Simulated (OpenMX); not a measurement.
# PdTe2: 7 runs along one coordinate

System: PdTe2 (P-3m1, 3 atoms in the cell).
Method: Kohn-Sham DFT of a periodic cell, LDA, OpenMX 2013 LDA set, no spin polarisation (OpenMX 3.8.5).

The 7 runs differ only in the geometry, by an even scaling of the cell at fixed fractional positions. The structure derives from an entry of the Crystallography Open Database.

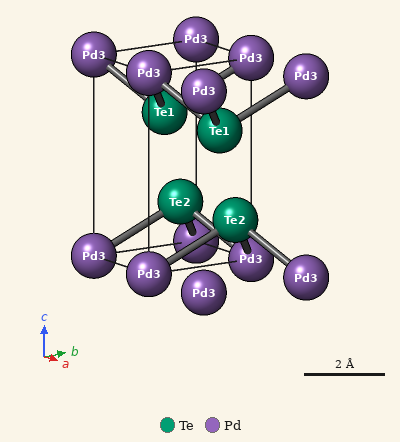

Figure 1. The structure of run 4 (ball-and-stick view of the cell of the calculation, repeated 2 × 1 × 1, seen slightly off an axis; atoms are numbered from 1 in the order of the input). An atom can appear more than once, as a periodic image.

## Input of run 4
```
System.CurrrentDirectory             ./
System.Name                          Te2Pd
DATA.PATH                            ./DFT_DATA13
level.of.stdout                      1
level.of.fileout                     0
Species.Number                       2
<Definition.of.Atomic.Species
  Te  Te7.0-s3p2d2f1         Te_CA13
  Pd  Pd7.0-s3p2d2           Pd_CA13
Definition.of.Atomic.Species>

Atoms.Number                         3
Atoms.SpeciesAndCoordinates.Unit     FRAC
<Atoms.SpeciesAndCoordinates
    1  Te    0.6666666667    0.3333333333    0.7500000000   8.000  8.000
    2  Te    0.3333333333    0.6666666667    0.2500000000   8.000  8.000
    3  Pd    0.0000000000    0.0000000000    0.0000000000   8.000  8.000
Atoms.SpeciesAndCoordinates>

Atoms.UnitVectors.Unit               Ang
<Atoms.UnitVectors
     4.0365000000    0.0000000000    0.0000000000
    -2.0182500000    3.4957115424    0.0000000000
     0.0000000000    0.0000000000    5.1262000000
Atoms.UnitVectors>

scf.XcType                           LDA
scf.SpinPolarization                 off
scf.ElectronicTemperature            580.226
scf.energycutoff                     500.0
scf.maxIter                          100
scf.EigenvalueSolver                 band
scf.Kgrid                            9 9 5
scf.Mixing.Type                      rmm-diisk
scf.Init.Mixing.Weight               0.05
scf.Min.Mixing.Weight                0.001
scf.Max.Mixing.Weight                0.3
scf.Mixing.History                   25
scf.Mixing.StartPulay                8
scf.criterion                        1.0e-8
scf.stress.tensor                    on
MD.Type                              nomd
Band.dispersion                      on
Band.Nkpath                          9
<Band.kpath
   16   0.000000  0.000000  0.000000    0.500000  0.000000  0.000000  G M
    9   0.500000  0.000000  0.000000    0.333333  0.333333  0.000000  M K
   18   0.333333  0.333333  0.000000    0.000000  0.000000  0.000000  K G
   11   0.000000  0.000000  0.000000    0.000000  0.000000  0.500000  G A
   16   0.000000  0.000000  0.500000    0.500000  0.000000  0.500000  A L
    9   0.500000  0.000000  0.500000    0.333333  0.333333  0.500000  L H
   18   0.333333  0.333333  0.500000    0.000000  0.000000  0.500000  H A
   11   0.500000  0.000000  0.500000    0.500000  0.000000  0.000000  L M
   11   0.333333  0.333333  0.000000    0.333333  0.333333  0.500000  K H
Band.kpath>
```

Command:
```bash
openmx Te2Pd.dat -nt 1 > Te2Pd.std
```

Run 3 has the same physical settings and fractional positions; its lattice vectors (Å) are:
```
   4.009409    0.000000    0.000000
  -2.004704    3.472250    0.000000
   0.000000    0.000000    5.091795
```

## Results, with one run withheld

| run | volume per atom (Å³) | free energy per atom, from the lowest run given (meV) |
| --- | --- | --- |
| 1 | 22.664 | 75.04 |
| 2 | 23.147 | 44.66 |
| 3 | 23.629 | ? |
| 4 | 24.111 | 8.79 |
| 5 | 24.593 | 1.36 |
| 6 | 25.075 | 0.00 |
| 7 | 25.558 | 4.10 |

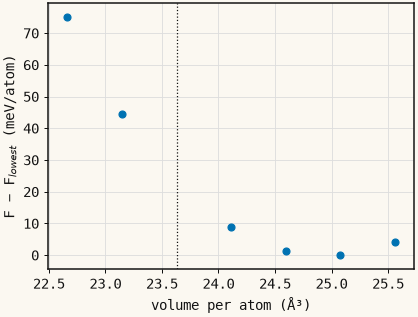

Figure 2. Free energy per atom of the runs given; the dotted line marks run 3.

What should run 3 give?

A cubic polynomial in V^(−2/3) (the Birch–Murnaghan form), fitted to the 6 runs given, misses them by at most 0.03 meV per atom. With x = V^(−2/3) − 0.11967 Å⁻², it reads F = 7.797 + 6296.7 x + 1.2553e+06 x² + 4.5317e+06 x³ (meV per atom). At run 3 it gives 22.92 meV per atom, and the run itself gives 22.90. The fit has its minimum at 24.947 Å³ per atom, where V d²F/dV² gives 95.6 GPa. Cell shape and fractional positions are held, so this is the stiffness under even scaling; the relaxed bulk modulus wasn't computed and can be far lower in a crystal of layers, chains or molecules like this one.

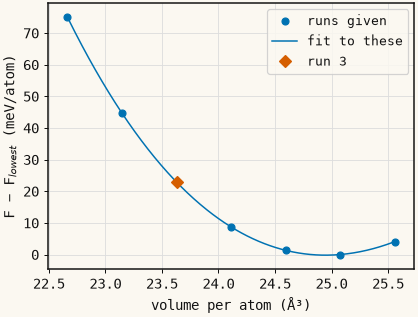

Figure 3. The fit and the withheld run.

## Some lines of the output (run 3)
```
[...]
  Cell_Volume =    478.364204778482 (Bohr^3)
        Total energy (Hartree) at MD = 1
   kloop=0
   kloop=1
   kloop=202
```

Notes: Points of doubt noted for this run: few d functions beyond semicore. With a small basis of atomic orbitals these values can differ much from converged plane-wave results.

Wall time of the runs with 3 atoms in the input: LDA single point (6 runs), 3.3 to 4.4 min each; LDA band structure, 4.5 min. They ran on one thread of Intel Xeon 6975P-C (Granite Rapids). Each time covers all that its run computed. The hosts were shared with other jobs, which can slow a run.
